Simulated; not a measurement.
## ZrSe₃: geometry relaxation (part 2 of 2)

ZrSe₃ (P2₁/m, 8 atoms in the cell); DFT PBE+D3(BJ), scalar-relativistic, plane waves, PAW; cutoff 420 eV, 8×10×4 k-mesh, Gaussian smearing of 0.1 eV. The structure derives from an entry of the Crystallography Open Database. The run did not end well. It belongs to a series of runs on one base structure; here: volume × 1.03, shape and atoms relaxed.

Geometry of the input (Å; fractional positions):
```
5.3986  0.0000  0.0124
0.0000  3.7552  0.0000
-1.2052  0.0000  9.3552
Zr 0.2851  0.2500  0.6610
Zr 0.7149  0.7500  0.3390
Se 0.7630  0.2500  0.5562
Se 0.2370  0.7500  0.4438
Se 0.4471  0.2500  0.1705
Se 0.5529  0.7500  0.8295
Se 0.8929  0.2500  0.1601
Se 0.1071  0.7500  0.8399
```

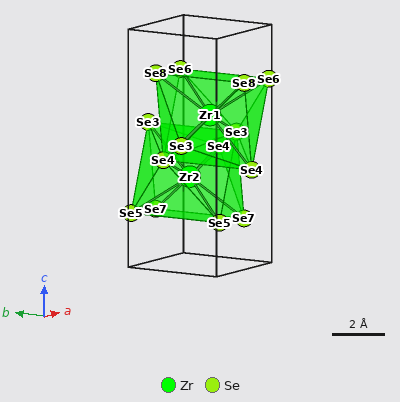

*The geometry at step 2 of the log (polyhedral view of the cell of the calculation, seen at an oblique angle; polyhedra are completed across the faces of the cell; atoms are numbered from 1 in the order of the input).*

What the program printed, continued
```
SCF iter   1: F=—  HF=-41193.905491 eV  |F-HF|=—  |Δ(HF+E_count)|=         —  Δρ=9.72e-3  dr2=1.72e-1  ethr=1.41e-4  ⟨swp⟩=1.0  Hψ=28489  notcnv=0
preconditioner: auto → LDOS  [metal: Δε(μ)=0.020 eV  Ē_g=8.558 eV  σ=0.100 eV  W_gap=0.11  n_scr=56 (ndim 8)  ℏωp=17.9 eV  f_vac=0.054  D(μ)=0.92/eV (n_scr^D=2)  β→1.0]
SCF iter   2: F=—  HF=-41193.918061 eV  |F-HF|=—  |Δ(HF+E_count)|=   1.26e-2  Δρ=6.93e-3  dr2=2.02e-1  ethr=1.41e-4  ⟨swp⟩=2.8  Hψ=15615  notcnv=0
SCF iter   3: F=—  HF=-41193.852462 eV  |F-HF|=—  |Δ(HF+E_count)|=   6.56e-2  Δρ=1.00e-3  dr2=7.10e-3  ethr=1.41e-4  ⟨swp⟩=2.1  Hψ=11630  notcnv=0
SCF iter   4: F=—  HF=-41193.852410 eV  |F-HF|=—  |Δ(HF+E_count)|=   5.21e-5  Δρ=9.39e-4  dr2=5.99e-3  ethr=5.92e-6  ⟨swp⟩=2.0  Hψ=9512  notcnv=0
SCF iter   5: F=—  HF=-41193.851623 eV  |F-HF|=—  |Δ(HF+E_count)|=   7.87e-4  Δρ=2.91e-4  dr2=5.47e-4  ethr=4.99e-6  ⟨swp⟩=1.0  Hψ=7779  notcnv=0
SCF iter   6: F=—  HF=-41193.851583 eV  |F-HF|=—  |Δ(HF+E_count)|=   3.94e-5  Δρ=9.66e-5  dr2=5.05e-5  ethr=4.56e-7  ⟨swp⟩=2.0  Hψ=8391  notcnv=0
SCF iter   7: F=—  HF=-41193.851637 eV  |F-HF|=—  |Δ(HF+E_count)|=   5.34e-5  Δρ=1.61e-5  dr2=6.77e-7  ethr=4.21e-8  ⟨swp⟩=2.0  Hψ=9506  notcnv=0
SCF iter   8: F=—  HF=-41193.851637 eV  |F-HF|=—  |Δ(HF+E_count)|=   1.71e-7  Δρ=5.32e-6  dr2=5.94e-8  ethr=5.64e-10  ⟨swp⟩=2.0  Hψ=11524  notcnv=0
SCF iter   9: F=—  HF=-41193.851637 eV  |F-HF|=—  |Δ(HF+E_count)|=   4.18e-8  Δρ=2.08e-6  dr2=1.02e-8  ethr=4.95e-11  ⟨swp⟩=2.0  Hψ=10309  notcnv=0
SCF iter  10: F=—  HF=-41193.851637 eV  |F-HF|=—  |Δ(HF+E_count)|=   6.90e-9  Δρ=6.88e-7  dr2=5.27e-10  ethr=8.48e-12  ⟨swp⟩=2.0  Hψ=10072  notcnv=0
SCF iter  11: F=-41193.851637 eV  HF=-41193.851637 eV  |F-HF|=0.00e0  |Δ(HF+E_count)|=   1.09e-9  Δρ=1.89e-7  dr2=6.66e-11  ethr=1.00e-12  ⟨swp⟩=4.0  Hψ=25612  notcnv=0
SCF 3 converged in 11 iterations: F = -41193.851637 eV  dr2 = 6.66e-11
relax step   3: F+E_penalty+E_count = -41193.85163695 eV  Δ(F+E_penalty+E_count) = -2.566e-2 eV  max|allowed force component| = 7.467e-2 eV/Å  Δτ_max = 0.0535 Å  P = -0.979 GPa  Ω = 189.710 Å³  energy of the carried Pulay correction = -2.873e-18 eV  fix = [volume]  reactions: volume -0.979 GPa  (11 SCF iters, accepted)
Basis set: ecut = 420 eV, 3695 PW (Γ), exchange–correlation on 80×54×128 points (8 copies of the dense FFT grid, shifted against one another)
iter 1 solved again at ethr=8.42e-6 eV; its pass at ethr=3.10e-3 eV (dr2=1.01e-2 eV) is discarded
SCF iter   1: F=—  HF=-41193.855314 eV  |F-HF|=—  |Δ(HF+E_count)|=         —  Δρ=1.14e-3  dr2=1.03e-2  ethr=8.42e-6  ⟨swp⟩=2.0  Hψ=25930  notcnv=0
preconditioner: auto → Resta (q_TF=auto, 2.528 Å⁻¹)  ε∞=5.4  [insulator: Δε(μ)=0.144 eV  Ē_g=8.533 eV  σ=0.100 eV  W_gap=0.69  n_scr=56 (ndim 8)  ℏωp=17.9 eV  f_vac=0.056  D(μ)=0.33/eV (n_scr^D=0)  ε∞_Penn≈5.4]
SCF iter   2: F=—  HF=-41193.853823 eV  |F-HF|=—  |Δ(HF+E_count)|=   1.49e-3  Δρ=4.48e-4  dr2=5.46e-4  ethr=8.42e-6  ⟨swp⟩=2.0  Hψ=8655  notcnv=0
SCF iter   3: F=—  HF=-41193.853717 eV  |F-HF|=—  |Δ(HF+E_count)|=   1.07e-4  Δρ=1.79e-4  dr2=7.00e-5  ethr=4.55e-7  ⟨swp⟩=2.5  Hψ=12267  notcnv=0
SCF iter   4: F=—  HF=-41193.853762 eV  |F-HF|=—  |Δ(HF+E_count)|=   4.56e-5  Δρ=6.66e-5  dr2=7.52e-6  ethr=5.84e-8  ⟨swp⟩=2.0  Hψ=9283  notcnv=0
SCF iter   5: F=—  HF=-41193.853763 eV  |F-HF|=—  |Δ(HF+E_count)|=   1.01e-6  Δρ=1.56e-5  dr2=5.77e-7  ethr=6.26e-9  ⟨swp⟩=2.2  Hψ=12171  notcnv=0
SCF iter   6: F=-41193.853763 eV  HF=-41193.853763 eV  |F-HF|=1.56e-8  |Δ(HF+E_count)|=   7.34e-8  Δρ=6.50e-6  dr2=1.09e-7  ethr=2.90e-10  ⟨swp⟩=5.0  Hψ=30836  notcnv=0
SCF 4 converged in 6 iterations: F = -41193.853763 eV  dr2 = 1.09e-7
relax step   4: F+E_penalty+E_count = -41193.85376348 eV  Δ(F+E_penalty+E_count) = -2.127e-3 eV  max|allowed force component| = 2.004e-2 eV/Å  Δτ_max = 0.0137 Å  P = -0.827 GPa  Ω = 189.710 Å³  fix = [volume]  reactions: volume -0.827 GPa  (6 SCF iters, dr2 threshold 3.48e-7 eV, accepted)
Basis set: ecut = 420 eV, 3693 PW (Γ), exchange–correlation on 80×54×128 points (8 copies of the dense FFT grid, shifted against one another)
iter 1 solved again at ethr=3.15e-7 eV; its pass at ethr=3.10e-3 eV (dr2=3.78e-4 eV) is discarded
SCF iter   1: F=—  HF=-41193.853959 eV  |F-HF|=—  |Δ(HF+E_count)|=         —  Δρ=4.59e-4  dr2=3.62e-4  ethr=3.15e-7  ⟨swp⟩=2.0  Hψ=26862  notcnv=0
preconditioner: auto → Resta (q_TF=auto, 2.528 Å⁻¹)  ε∞=5.4  [insulator: Δε(μ)=0.104 eV  Ē_g=8.534 eV  σ=0.100 eV  W_gap=0.53  n_scr=56 (ndim 8)  ℏωp=17.9 eV  f_vac=0.056  D(μ)=0.47/eV (n_scr^D=0)  ε∞_Penn≈5.4]
SCF iter   2: F=—  HF=-41193.853879 eV  |F-HF|=—  |Δ(HF+E_count)|=   7.93e-5  Δρ=2.33e-4  dr2=8.19e-5  ethr=3.02e-7  ⟨swp⟩=2.1  Hψ=8674  notcnv=0
preconditioner: auto → LDOS  [insulator: Δε(μ)=0.103 eV  Ē_g=8.534 eV  σ=0.100 eV  W_gap=0.52  n_scr=56 (ndim 8)  ℏωp=17.9 eV  f_vac=0.056  D(μ)=0.47/eV (n_scr^D=2)  ε∞_Penn≈5.4  β→1.0]
SCF iter   3: F=—  HF=-41193.853911 eV  |F-HF|=—  |Δ(HF+E_count)|=   3.18e-5  Δρ=8.11e-5  dr2=3.15e-5  ethr=6.82e-8  ⟨swp⟩=2.0  Hψ=13494  notcnv=0
SCF iter   4: F=—  HF=-41193.853903 eV  |F-HF|=—  |Δ(HF+E_count)|=   8.36e-6  Δρ=4.08e-5  dr2=1.11e-5  ethr=2.63e-8  ⟨swp⟩=3.0  Hψ=14407  notcnv=0
SCF iter   5: F=—  HF=-41193.853900 eV  |F-HF|=—  |Δ(HF+E_count)|=   2.30e-6  Δρ=1.09e-5  dr2=9.61e-7  ethr=9.28e-9  ⟨swp⟩=2.0  Hψ=9392  notcnv=0
SCF iter   6: F=—  HF=-41193.853900 eV  |F-HF|=—  |Δ(HF+E_count)|=   1.11e-7  Δρ=3.88e-6  dr2=3.69e-8  ethr=8.01e-10  ⟨swp⟩=2.0  Hψ=9350  notcnv=0
SCF iter   7: F=-41193.853900 eV  HF=-41193.853900 eV  |F-HF|=1.03e-9  |Δ(HF+E_count)|=   1.43e-9  Δρ=1.13e-6  dr2=2.59e-9  ethr=2.09e-11  ⟨swp⟩=4.0  Hψ=26528  notcnv=0
SCF 5 converged in 7 iterations: F = -41193.853900 eV  dr2 = 2.59e-9
relax step   5: F+E_penalty+E_count = -41193.85390030 eV  Δ(F+E_penalty+E_count) = -1.368e-4 eV  max|allowed force component| = 2.072e-2 eV/Å  Δτ_max = 0.0061 Å  P = -0.838 GPa  Ω = 189.710 Å³  energy of the carried Pulay correction = +5.746e-18 eV  fix = [volume]  reactions: volume -0.838 GPa  (7 SCF iters, dr2 threshold 2.51e-8 eV, accepted)
iter 1 solved again at ethr=3.01e-8 eV; its pass at ethr=3.10e-3 eV (dr2=3.61e-5 eV) is discarded
SCF iter   1: F=—  HF=-41193.853928 eV  |F-HF|=—  |Δ(HF+E_count)|=         —  Δρ=1.15e-4  dr2=3.86e-5  ethr=3.01e-8  ⟨swp⟩=2.0  Hψ=26753  notcnv=0
preconditioner: auto → LDOS  [metal: Δε(μ)=0.095 eV  Ē_g=8.535 eV  σ=0.100 eV  W_gap=0.49  n_scr=56 (ndim 8)  ℏωp=17.9 eV  f_vac=0.056  D(μ)=0.50/eV (n_scr^D=2)  β→1.0]
SCF iter   2: F=—  HF=-41193.853977 eV  |F-HF|=—  |Δ(HF+E_count)|=   4.86e-5  Δρ=1.01e-4  dr2=1.07e-4  ethr=3.01e-8  ⟨swp⟩=2.0  Hψ=10810  notcnv=0
SCF iter   3: F=—  HF=-41193.853963 eV  |F-HF|=—  |Δ(HF+E_count)|=   1.37e-5  Δρ=5.48e-5  dr2=3.21e-5  ethr=3.01e-8  ⟨swp⟩=2.0  Hψ=10790  notcnv=0
SCF iter   4: F=—  HF=-41193.853959 eV  |F-HF|=—  |Δ(HF+E_count)|=   4.35e-6  Δρ=1.19e-5  dr2=8.56e-7  ethr=2.68e-8  ⟨swp⟩=2.0  Hψ=9293  notcnv=0
SCF iter   5: F=—  HF=-41193.853959 eV  |F-HF|=—  |Δ(HF+E_count)|=   6.21e-8  Δρ=3.27e-6  dr2=3.38e-8  ethr=7.13e-10  ⟨swp⟩=2.0  Hψ=10236  notcnv=0
```

Trajectory as extended XYZ (Å, eV, eV/Å), 5 frames, from step=1 to step=5
```
8
Lattice="5.3986 0.0000 0.0124 0.0000 3.7552 0.0000 -1.2052 0.0000 9.3552" Properties=species:S:1:pos:R:3:forces:R:3 step=1 energy=-41193.82598 pressure_GPa=-2.43
Zr    0.7427    0.9388    6.1870    0.0140   0.0000   0.0241
Zr    3.4507    2.8164    3.1806   -0.0140   0.0000  -0.0241
Se    3.4491    0.9388    5.2126    0.0012   0.0000  -0.1441
Se    0.7443    2.8164    4.1550   -0.0012   0.0000   0.1441
Se    2.2080    0.9388    1.6010    0.2969   0.0000   0.1678
Se    1.9853    2.8164    7.7666   -0.2969   0.0000  -0.1678
Se    4.6274    0.9388    1.5091   -0.2804   0.0000   0.1842
Se   -0.4340    2.8164    7.8585    0.2804   0.0000  -0.1842
8
Lattice="5.3611 0.0000 0.0100 0.0000 3.7450 0.0000 -1.2013 0.0000 9.4469" Properties=species:S:1:pos:R:3:forces:R:3 step=2 energy=-41193.70735 pressure_GPa=2.15 accepted=F
Zr    0.7348    0.9362    6.1685   -0.0343   0.0000  -0.1731
Zr    3.4251    2.8087    3.2884    0.0343   0.0000   0.1731
Se    3.4235    0.9362    5.2443    0.0002   0.0000   0.2038
Se    0.7363    2.8087    4.2126   -0.0002   0.0000  -0.2038
Se    2.2025    0.9362    1.7988   -0.1498   0.0000  -0.5985
Se    1.9573    2.8087    7.6580    0.1498   0.0000   0.5985
Se    4.5968    0.9362    1.7176    0.1080   0.0000  -0.5295
Se   -0.4370    2.8087    7.7392   -0.1080   0.0000   0.5295
8
Lattice="5.3770 0.0000 0.0112 0.0000 3.7372 0.0000 -1.2026 0.0000 9.4383" Properties=species:S:1:pos:R:3:forces:R:3 step=3 energy=-41193.85164 pressure_GPa=-0.98
Zr    0.7385    0.9343    6.2204   -0.0012   0.0000  -0.0747
Zr    3.4358    2.8029    3.2291    0.0012   0.0000   0.0747
Se    3.4344    0.9343    5.2426   -0.0049   0.0000  -0.0038
Se    0.7400    2.8029    4.2069    0.0049   0.0000   0.0038
Se    2.2075    0.9343    1.6612    0.0578   0.0000  -0.0262
Se    1.9669    2.8029    7.7883   -0.0578   0.0000   0.0262
Se    4.6040    0.9343    1.5752   -0.0639   0.0000  -0.0012
Se   -0.4296    2.8029    7.8744    0.0639   0.0000   0.0012
8
Lattice="5.3915 0.0000 0.0107 0.0000 3.7386 0.0000 -1.2067 0.0000 9.4093" Properties=species:S:1:pos:R:3:forces:R:3 step=4 energy=-41193.85376 pressure_GPa=-0.83
Zr    0.7408    0.9347    6.1920   -0.0040   0.0000  -0.0200
Zr    3.4439    2.8040    3.2280    0.0040   0.0000   0.0200
Se    3.4428    0.9347    5.2338    0.0002   0.0000  -0.0190
Se    0.7419    2.8040    4.1862   -0.0002   0.0000   0.0190
Se    2.2248    0.9347    1.6484   -0.0179   0.0000  -0.0116
Se    1.9600    2.8040    7.7716    0.0179   0.0000   0.0116
Se    4.6067    0.9347    1.5699    0.0144   0.0000   0.0029
Se   -0.4219    2.8040    7.8501   -0.0144   0.0000  -0.0029
8
Lattice="5.3906 0.0000 0.0067 0.0000 3.7409 0.0000 -1.2133 0.0000 9.4061" Properties=species:S:1:pos:R:3:forces:R:3 step=5 energy=-41193.85390 pressure_GPa=-0.84
Zr    0.7384    0.9352    6.1872    0.0017   0.0000   0.0207
Zr    3.4388    2.8057    3.2256   -0.0017   0.0000  -0.0207
Se    3.4388    0.9352    5.2255    0.0002   0.0000   0.0180
Se    0.7385    2.8057    4.1873   -0.0002   0.0000  -0.0180
Se    2.2211    0.9352    1.6403    0.0100   0.0000   0.0026
Se    1.9562    2.8057    7.7725   -0.0100   0.0000  -0.0026
Se    4.6050    0.9352    1.5716   -0.0075   0.0000   0.0029
Se   -0.4278    2.8057    7.8413    0.0075   0.0000  -0.0029
```

Outcome

```json
{"quantity": "outcome", "value": "stopped at the time limit"}
{"quantity": "space group (tolerance 0.01 Å)", "value": "P2₁/m (11)"}
{"quantity": "final cell", "value": "a = 5.391 Å, b = 3.741 Å, c = 9.484 Å, α = 90.00°, β = 97.28°, γ = 90.00°"}
{"quantity": "hardware", "value": "2 threads of Arm Neoverse V1, 24 GiB of memory available, shared host"}
{"quantity": "wall time", "value": "4.5 min (CPU time 9 min)"}
{"quantity": "peak memory", "value": "1.2 GiB"}
```

The run was cut off by its time limit, so the output is incomplete.
